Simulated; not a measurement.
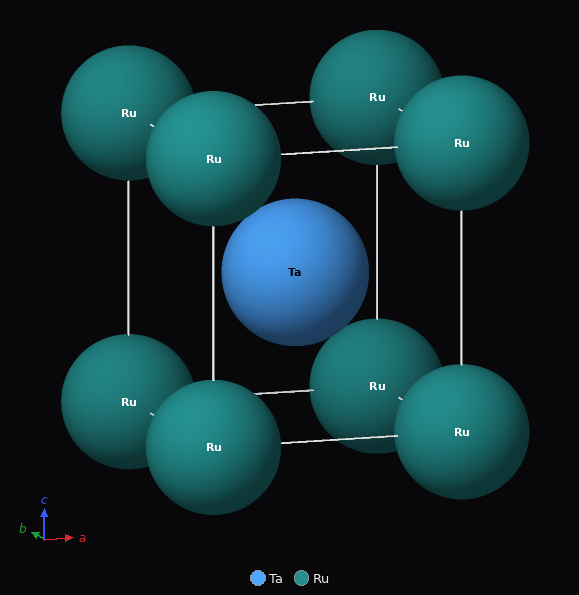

We look at a spheres-only model of the crystal slightly off an axis. The edges of the conventional unit cell are marked.

TaRu, space group P4/mmm (No. 123), a = 3.056 Å, b = 3.056 Å, c = 3.423 Å, α = 90.00°, β = 90.00°, γ = 90.00°. It goes back to a structure as deposited in the Crystallography Open Database. Earlier steps of the study may have refined or changed the cell and positions. It went into a calculation with the program.

This one geometry was computed with an electronic-structure code (DFT, plane waves, PAW) at four levels of theory: r2SCAN, PBE with spin-orbit coupling, PBE and PBEsol.

### Which level gives the highest pressure at this volume, and what does that say about its equilibrium volume?

Highest: PBE with spin-orbit coupling (-0.1 GPa) and PBE (0.0 GPa), which points to the largest equilibrium volume. Lowest, with the smallest volume: PBEsol (-8.2 GPa). Levels within 0.5 GPa of each other can't be told apart.

### How does the band gap change with the level of theory?

All levels give a metal.

### Collect the results in a table.

| level | cutoff (eV) | k-mesh of the run's cell | gap (eV) | pressure (GPa) |
| --- | --- | --- | --- | --- |
| r2SCAN | 500 | 14×14×12 | metal | -4.4 |
| PBE with spin-orbit coupling | 420 | 14×14×12 | metal | -0.1 |
| PBE | 420 | 14×14×12 | metal | 0.0 |
| PBEsol | 420 | 14×14×12 | metal | -8.2 |

Gaps are taken on the k-mesh, the band path or extra points of each run.

Wall times with 2 atoms in the input: PBEsol single point, 33 s; PBE single point, 47 s; r2SCAN single point, 53 s; PBE single point with spin-orbit coupling, 63 s. They ran on one thread of Arm Neoverse V1 (where recorded). This isn't a like-for-like benchmark. Some hosts were shared with other jobs. The program was a development build.
